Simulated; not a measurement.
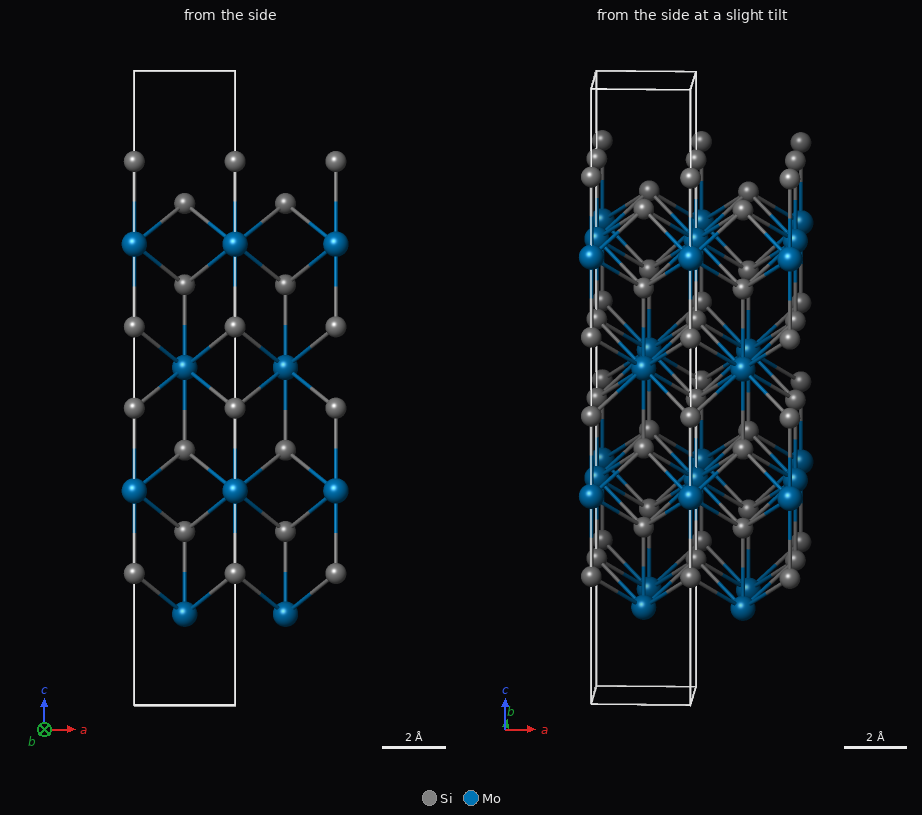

A ball-and-stick picture of a periodic slab, seen from the side and from the side at a slight tilt. The surface normal points up in side views; the box is the simulation cell. 2×2 cells are drawn in the plane, with atoms at the edges repeated.

The cell holds 8 Si, 4 Mo.

How is each face terminated?

The top face ends in Si, the bottom face in Mo. The faces differ, so the slab can carry a dipole.

What is the thickness of the slab?

About 14 Å from the lowest to the highest atom, with about 6 Å of vacuum to the next image.

Go down through the slab and list the planes.

Twelve planes: Si / Si / Mo / Si / Si / Mo / Si / Si / Mo / Si / Si / Mo.

Provenance: a structure as deposited in the Crystallography Open Database. The crystal was then opened or pressed together across a cut. The program was used for an electronic-structure calculation on it.

At this level of theory the run's own cell isn't at rest (forces up to 1.7 eV/Å), so its distances can differ from those at equilibrium, the more so the softer the solid.

The PBE single point behind this (12 atoms in its input) took 30 s (wall time) on 2 threads of virtual AMD Turin (Zen 5), with a peak memory of 0.9 GiB. Command: `dft run input.yaml --threads 2 --pin off --max-ram 5120MiB --backend cpu --events-out ev --progress --plain --runs-dir out`. The host was shared with other jobs. The program was a development build.
